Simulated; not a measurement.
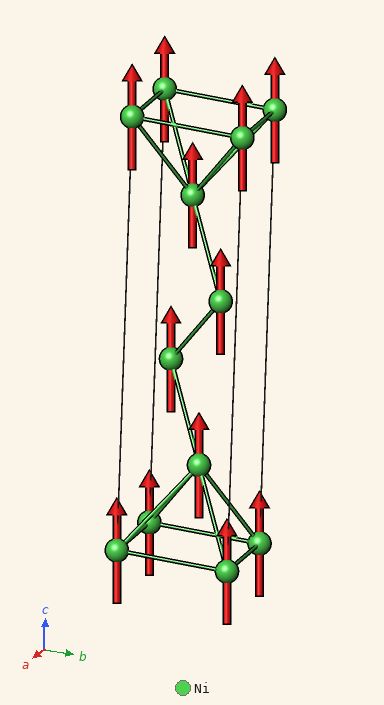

This ball-and-stick model is shown slightly off an axis. The cell (the run's own, in a reduced setting) is drawn as a box. Arrows are the site magnetic moments above 0.25 μB; longer means larger, and red and blue are up and down (without spin-orbit coupling the axis itself is arbitrary).

This is the state reached for Ni. Calculation details: unnamed code, DFT LDA, scalar-relativistic, plane waves, PAW; cutoff 420 eV, k-points about 0.27 Å⁻¹ apart, Gaussian smearing of 0.1 eV, collinear spins.

**Characterise the magnetic order.**

Ferromagnetic (within this cell). Site moments: 5 Ni +0.6 μB. The net spin moment of the whole cell is 3.0 μB.

Source of the structure: a structure based on an entry of the Materials Project. It was relaxed with the program, DFT LDA, scalar-relativistic, plane waves, PAW under a constraint or pressure on the cell, so some stress remains.

At this level of theory the run's own cell isn't at rest (stretched, at -6 GPa), so its distances can differ from those at equilibrium, the more so the softer the solid, and its magnetic state may change on relaxation.

The LDA cell relaxation behind this (5 atoms in its input) took 51 s of wall time on 8 threads of AMD EPYC 9R45 (Zen 5), with a peak memory of 2.2 GiB. Command: `dft run input.yaml --threads 8 --pin off --max-ram 28672MiB --backend cpu --events-out ev --progress --plain --runs-dir out`. The host was shared, so the time is rough. The program was a development build.
